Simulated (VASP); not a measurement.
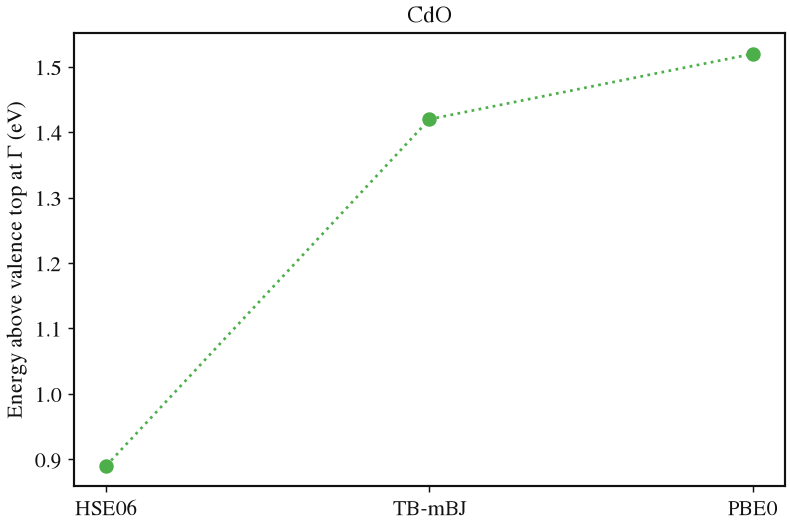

Lowest conduction level at Γ, counted from the valence-band top at L, by several methods on one cell of rocksalt CdO, space group Fm-3m (No. 225), 2 atoms in the primitive cell; cubic a = 4.705 Å. All runs are without spin-orbit coupling and carry no moments.

### How do the methods rank at Γ?

From low to high: HSE06 0.89, TB-mBJ 1.42, PBE0 1.52 eV.

```csv
method,program,Γ (eV)
HSE06,VASP,0.89
TB-mBJ,VASP,1.42
PBE0,VASP,1.52
```

Settings. HSE06: VASP PAW PBE potentials, release 64 (Cd, O), 8×8×8 k mesh, 520 eV cutoff, Gaussian smearing of 0.03 eV (VASP). TB-mBJ: VASP PAW PBE potentials, release 64 (Cd, O), 12×12×12 k mesh, 520 eV cutoff, Gaussian smearing of 0.03 eV (VASP 6.6.1). PBE0: VASP PAW PBE potentials, release 64 (Cd, O), 8×8×8 k mesh, 520 eV cutoff, Gaussian smearing of 0.03 eV (VASP 6.6.1).

These are three of the 7 methods that were run on this cell. The PAW data sets were made with another functional. The cell was derived from a database entry in an earlier step, so it needn't be the measured one. TB-mBJ: this is a model potential built to give gaps, with no total energy.

Wall-clock times with 2 atoms in the input: TB-mBJ band structure, 33 s on 4 MPI ranks; PBE0 band structure, 6.7 min on 8 MPI ranks; HSE06 band structure, 6.8 min on 8 MPI ranks. They ran on Intel Xeon 6975P-C (Granite Rapids). The times give a sense of scale, and aren't a controlled comparison. The hosts were shared with other jobs, which can slow a run.
